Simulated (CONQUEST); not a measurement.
# A series of single points on Ag2O

System: Ag2O (6 atoms in the cell).
Method: Kohn-Sham DFT of a periodic cell, PBEsol, PseudoDojo NC PBEsol, no spin polarisation (CONQUEST 1.3).

The 7 runs differ only in the geometry, by an even scaling of the cell at fixed fractional positions. The structure derives from an entry of the Crystallography Open Database.

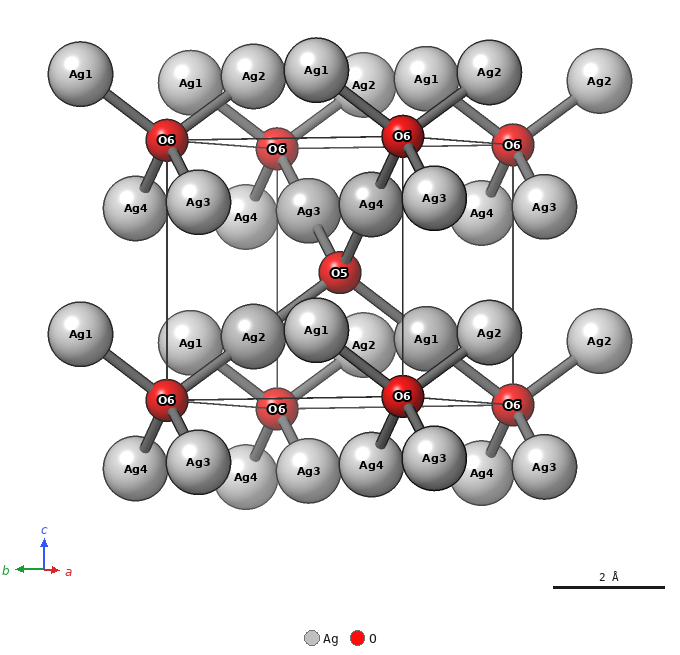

Figure 1. The structure of run 4 (ball-and-stick view of the cell of the calculation, seen at an oblique angle; neighbours outside the cell are drawn fainter; atoms are numbered from 1 in the order of the input). An atom can appear more than once, as a periodic image.

### Input of run 4
```
IO.Title Ag2O
IO.Coordinates coords.dat
IO.FractionalAtomicCoords T
IO.Iprint 2
IO.Iprint_init 1
General.NumberOfSpecies 2
General.PseudopotentialType hamann
AtomMove.TypeOfRun static
AtomMove.FullStress T
Grid.PointsAlongX 60
Grid.PointsAlongY 60
Grid.PointsAlongZ 60
DM.SolutionMethod diagon
Diag.MPMesh T
Diag.GammaCentred T
Diag.MPMeshX 6
Diag.MPMeshY 6
Diag.MPMeshZ 6
Diag.kT 0.00183747
minE.SCTolerance 1e-6
SC.MaxIters 100
IO.AtomChargeOutput T
%block ChemicalSpeciesLabel
1 107.870 Ag
2 16.000 O
%endblock
```

Command:
```bash
OMP_NUM_THREADS=1 Conquest
```

Lattice vectors (Å) and fractional positions of run 4:
```
   4.718000    0.000000    0.000000
   0.000000    4.718000    0.000000
   0.000000    0.000000    4.718000
Ag  0.750000  0.250000  0.250000
Ag  0.250000  0.750000  0.250000
Ag  0.750000  0.750000  0.750000
Ag  0.250000  0.250000  0.750000
O   0.500000  0.500000  0.500000
O   0.000000  0.000000  0.000000
```

Run 3 has the same physical settings and fractional positions; its lattice vectors (Å) are:
```
   4.686335    0.000000    0.000000
   0.000000    4.686335    0.000000
   0.000000    0.000000    4.686335
```

### Results, with one run withheld

```tsv
run	volume per atom (Å³)	free energy per atom, from the lowest run given (meV)	pressure (GPa)
1	16.453	28.38	7.69
2	16.803	14.43	5.20
3	17.153	?	?
4	17.503	0.68	1.09
5	17.853	0.00	−0.38
6	18.204	2.48	−1.89
7	18.554	8.20	−3.21
```

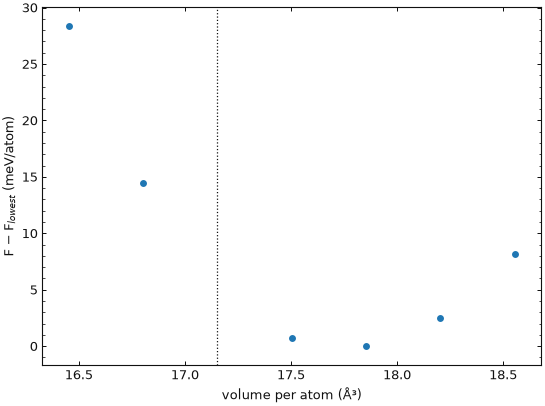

Figure 2. Free energy per atom of the runs given; the dotted line marks run 3.

Estimate the energy of run 3 from the others.

A cubic polynomial in V^(−2/3) (the Birch–Murnaghan form), fitted to the 6 runs given, misses them by at most 0.08 meV per atom. With x = V^(−2/3) − 0.14816 Å⁻², it reads F = 0.49782 + 1171.4 x + 4.807e+05 x² + 1.9128e+06 x³ (meV per atom). At run 3 it gives 5.39 meV per atom, and the run itself gives 5.29. The slope of the fit gives a pressure −dF/dV of 3.09 GPa there, and the run prints 3.21 GPa. The two needn't agree exactly: the fit is approximate, and the printed stress carries an error of its own. The fit has its minimum at 17.755 Å³ per atom, where V d²F/dV² gives 82 GPa: the bulk modulus at this level, since symmetry fixes the shape and the positions.

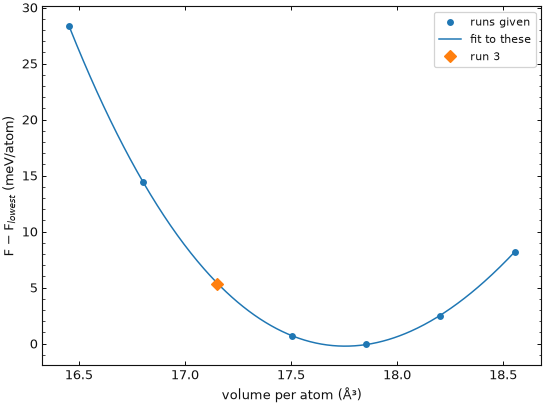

Figure 3. The fit and the withheld run.

### Some lines of the output (run 3)
```
[...]
          DFT Total Energy                 :      -652.139753749564875 Ha
          Free Energy (E-TS)               :      -652.358008193005389 Ha
          DFT Total Energy                 :      -652.354470047295536 Ha
          Free Energy (E-TS)               :      -652.356898196613088 Ha
          DFT Total Energy                 :      -652.355585767725643 Ha
          Free Energy (E-TS)               :      -652.356517898504080 Ha
          DFT Total Energy                 :      -652.356311372674099 Ha
          Free Energy (E-TS)               :      -652.356478909029533 Ha
          DFT Total Energy                 :      -652.356412552190818 Ha
          Free Energy (E-TS)               :      -652.356478499497598 Ha
          DFT Total Energy                 :      -652.356412433009268 Ha
      | Free Energy as E-TS      =      -652.356478499497598 Ha
      |* DFT total energy        =      -652.356412433009268 Ha
    force: Average pressure:      3.20809534 GPa
```

Notes: With a small basis of atomic orbitals these values can differ much from converged plane-wave results.

Run times: 7 timed runs behind this (PBEsol equation of state) took 1.9 to 2.1 min of wall time each (median 1.9 min), on one thread of Intel Xeon 6975P-C (Granite Rapids). The hosts were shared with other jobs.
